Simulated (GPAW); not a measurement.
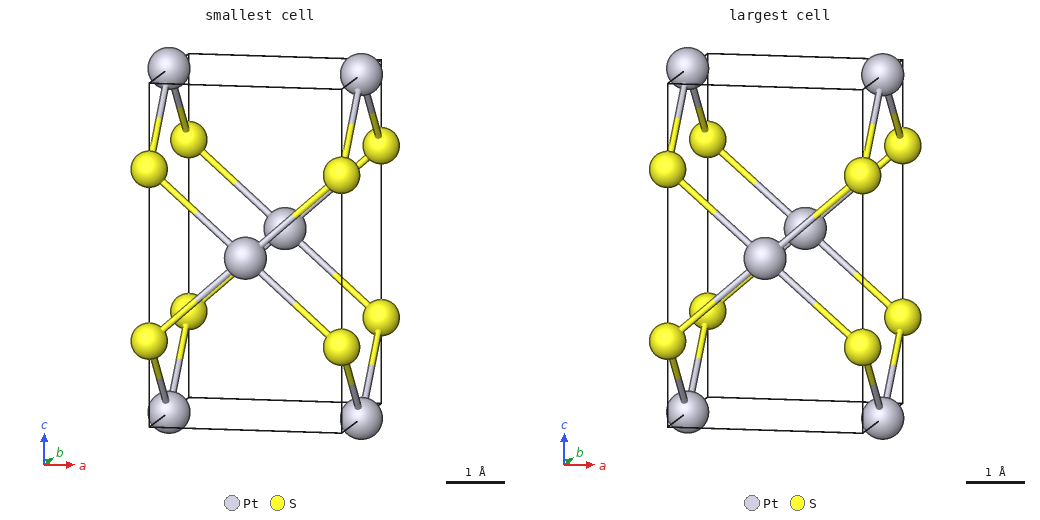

PtS, space group P4₂/mmc (No. 131), relaxed (cell and atoms, zero pressure) with five choices of dispersion term on top of PBEsol; the smallest and the largest of the relaxed conventional cells are drawn to one scale (sticks follow a distance rule). The start was a structure listed in the Materials Project. It needn't be the stable form of this composition.

Alike in all runs: GPAW 26.7.0; functional PBEsol; potentials PAW data sets generated in the run's folder for this functional; cutoff 600 eV; k mesh 6 × 6 × 3 on the run's cell of 4 atoms; occupations fermi-dirac, width 0.05 eV; no spin polarisation; no spin-orbit coupling.

| level | volume (Å³/atom) | a (Å) | c (Å) | gap (eV) |
| --- | --- | --- | --- | --- |
| D3 | 17.92 | 3.440 | 6.057 | 0.51 |
| D3(BJ) | 17.85 | 3.428 | 6.074 | 0.50 |
| none | 18.33 | 3.476 | 6.068 | 0.44 |
| D4 | ? | ? | ? | ? |
| D3(BJ)-ATM | 17.95 | 3.438 | 6.073 | 0.49 |

> What does D4 give?

Volume 18.04 Å³/atom; a 3.447 Å; c 6.073 Å; gap 0.48 eV. That is between D3(BJ)-ATM and none in volume.

> Order the levels by the relaxed volume, smallest first.

D3(BJ) (17.85 Å³/atom), D3 (17.92 Å³/atom), D3(BJ)-ATM (17.95 Å³/atom), D4 (18.04 Å³/atom), none (18.33 Å³/atom). Rows within a few tenths of a per cent can't be told apart.

Gaps are the least found on the k-mesh, which misses some points of high symmetry; where the band edges lie there, the true gap is smaller, at times by an eV.

Caveat: later steps reuse the first step's grids; spin-orbit coupling is left out, which shifts the gaps of compounds of heavy elements; semilocal functionals give gaps below the measured ones.

Timing: 5 timed runs behind this (inputs of 4 atoms) needed 2.6 to 6.4 min of wall time each (median 5.9 min), on one thread of Arm Neoverse V1. Of these: PBEsol cell relaxation, 2.6 min; PBEsol+D3 cell relaxation, 5.7 min; PBEsol+D4 cell relaxation, 5.9 min; PBEsol+D3(BJ) cell relaxation, 6.4 min. Each time covers all that its run computed. The hosts were shared with other jobs, which can slow a run.
